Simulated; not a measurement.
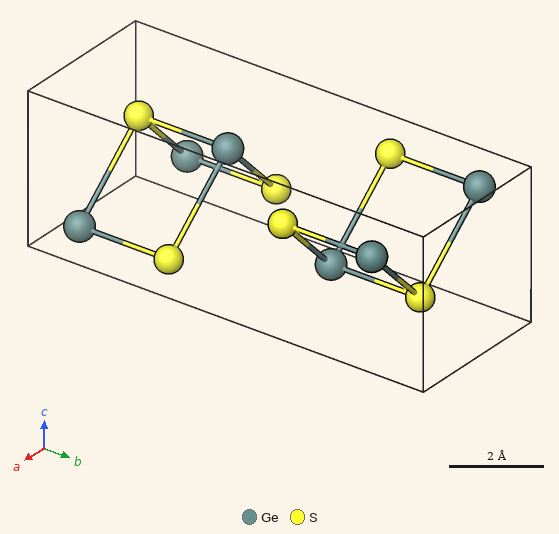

Phonons of crystalline GeS, space group Cmcm (No. 63), at the zone centre. A ball-and-stick model of the conventional cell (2 times the calculation's cell), seen from a free direction. Lengths and directions refer to the drawn axes.

All numbers below come from an electronic-structure code, DFT PBEsol, scalar-relativistic, plane waves, PAW. (plane-wave cutoff 420 eV; k-point mesh 10 × 10 × 10; occupations gaussian; smearing width 0.03 eV; no spin polarisation)

Frequencies are those without the non-analytic (LO–TO) term.

### Give the spectrum at this point.

The calculation's cell holds 4 atoms, so there are 9 optical modes, in 9 levels. The optical modes span B₁u + B₃u + 2B₁g + 2B₃g + 2A_g + B₂u. Three levels are unstable (imaginary frequency).

```csv
level,symmetry,frequency (cm⁻¹),activity
1,B₁u,129i,infrared-active
2,B₃u,113i,infrared-active
3,B₁g,31i,Raman-active
4,B₃g,34,Raman-active
5,A_g,102,Raman-active
6,B₁g,186,Raman-active
7,B₃g,188,Raman-active
8,B₂u,262,infrared-active
9,A_g,283,Raman-active
```

The displacement patterns, 6 of the levels:

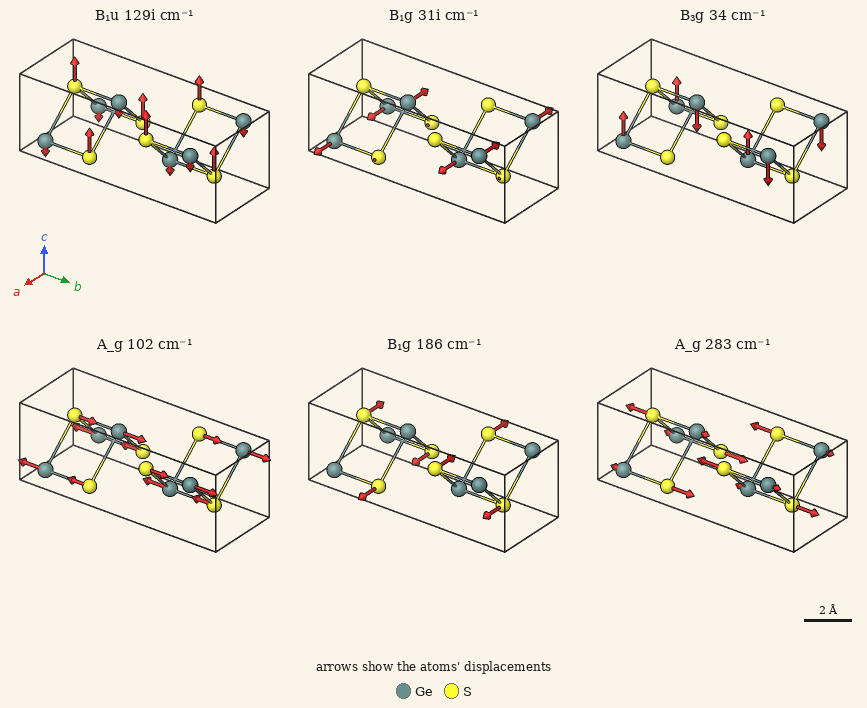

Run time: the PBEsol phonon run behind this needed 5.7 min on 2 threads of Intel Xeon Platinum 8259CL (Skylake/Cascade Lake), with a peak memory of 0.75 GiB. The command was `dft run input.yaml --threads 2 --pin off --max-ram 5120MiB --backend cpu --events-out ev --progress --plain --runs-dir out`. The host was shared, so the time is rough. The program was a development build.
